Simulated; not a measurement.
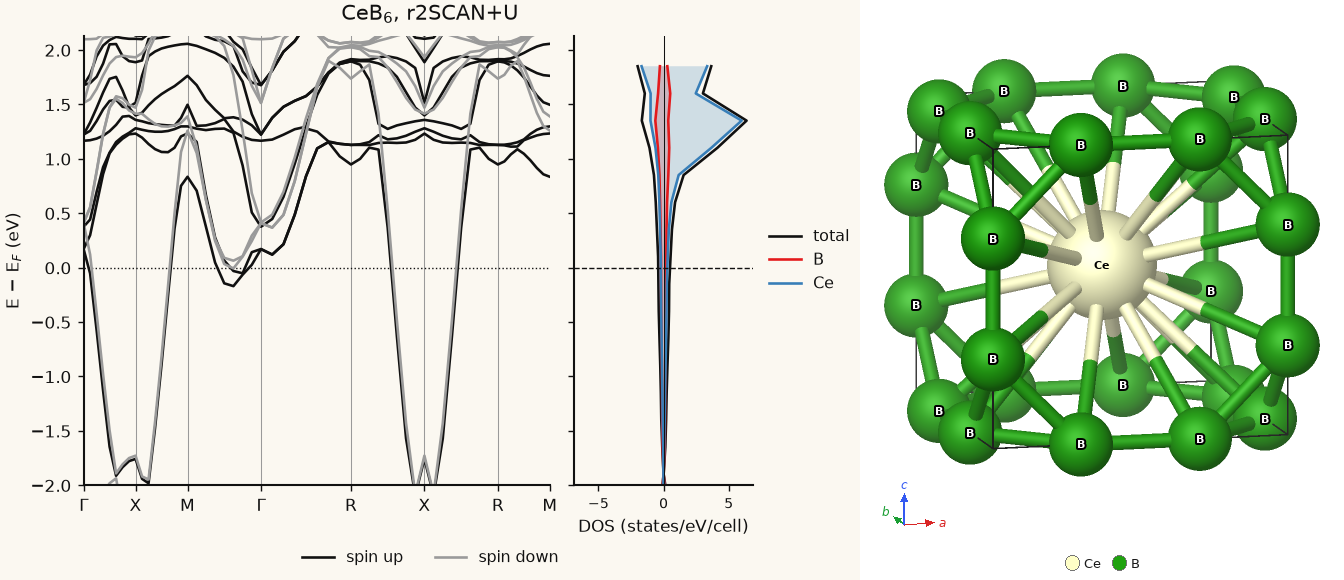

Band structure and density of states, beside the structure. Energies are counted from the Fermi level. The path runs straight from each named point to the next. The partial curves are projected on Löwdin-orthogonalised atomic shells. Spin-down states are drawn negative.

System: CeB$_{6}$, space group Pm-3m (No. 221), 7 atoms in the cell, a database entry, rescaled.

```cif
data_structure
_symmetry_space_group_name_H-M 'Pm-3m'
_symmetry_Int_Tables_number 221
_cell_length_a 4.1631
_cell_length_b 4.1631
_cell_length_c 4.1631
_cell_angle_alpha 90.000
_cell_angle_beta 90.000
_cell_angle_gamma 90.000
_cell_volume 72.15
loop_
_atom_site_label
_atom_site_type_symbol
_atom_site_symmetry_multiplicity
_atom_site_Wyckoff_symbol
_atom_site_fract_x
_atom_site_fract_y
_atom_site_fract_z
_atom_site_occupancy
Ce1 Ce 1 b 0.50000 0.50000 0.50000 1
B1 B 6 e 0.00000 0.00000 0.29840 1
```

DFT with r2SCAN, PAW plane waves, Ueff = 2.87 eV on Ce f, spin-polarised, 6×6×6 k mesh.

**Is there a gap at the Fermi level?**

A metal: bands cross the Fermi level along this path.

**Is the cell magnetic? Give the net moment.**

The two spin channels differ: the cell has a net moment of 1.1 μB, with spin up in the majority.

The run may have settled in a state above the lowest, so this need not be the ground state.

Run time: the run behind this (7 atoms in its input) needed 2.4 min (wall time) on one thread (processor not recorded). The program was a development build.
